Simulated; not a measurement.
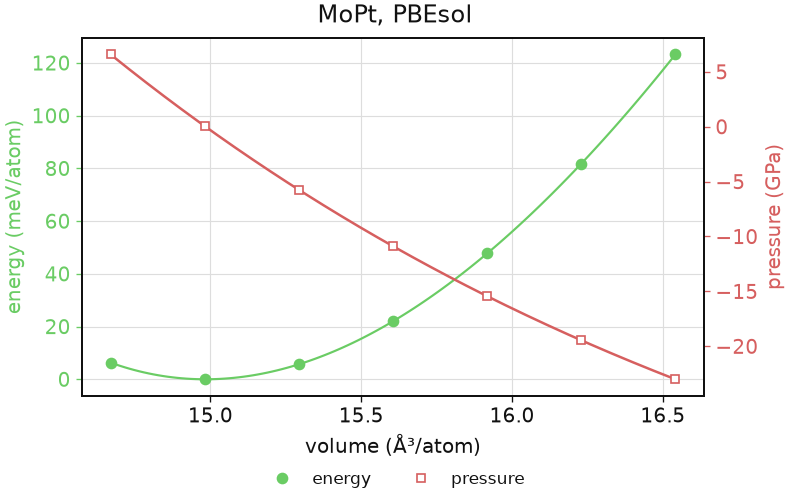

The picture above shows the energy and pressure against volume for MoPt, space group P-6m2 (No. 187).

Cell as given: a = 2.821 Å, b = 2.821 Å, c = 4.527 Å, α = 90.00°, β = 90.00°, γ = 120.00°; 2 atoms.

Method: plane-wave DFT, no spin polarisation; energies at scaled volumes of the given cell, shape and fractions fixed, counted from the fit's minimum, third-order Birch-Murnaghan fit. Level: PBEsol.

| setting | value |
| --- | --- |
| k mesh | 11×11×6 |
| occupations | Fermi–Dirac |
| smearing width | 0.05 eV |
| potentials | built-in PAW |
| wave cutoff | 420 eV |
| density cutoff | 1680 eV |

Give the fitted equation-of-state parameters.

A third-order Birch–Murnaghan fit gives V0 = 14.98 Å³/atom, B0 = 295 GPa and B′ = 4.8.

Read off the course of the pressure.

It falls from 6.58 GPa at volume 14.67 Å³/atom to −23.01 GPa at 16.54 Å³/atom, and changes sign near 14.98 Å³/atom.

Note: spin-orbit coupling left out, heavy elements; the atomic fractions, and in a volume scan the shape, are frozen while scaling, which makes layered, chain and framework solids too stiff.

A run of the PBEsol equation of state behind this (2 atoms in its input) took 24 s on one thread of Intel Xeon at 2.3 GHz. The host was shared with other jobs. The program was a development build.
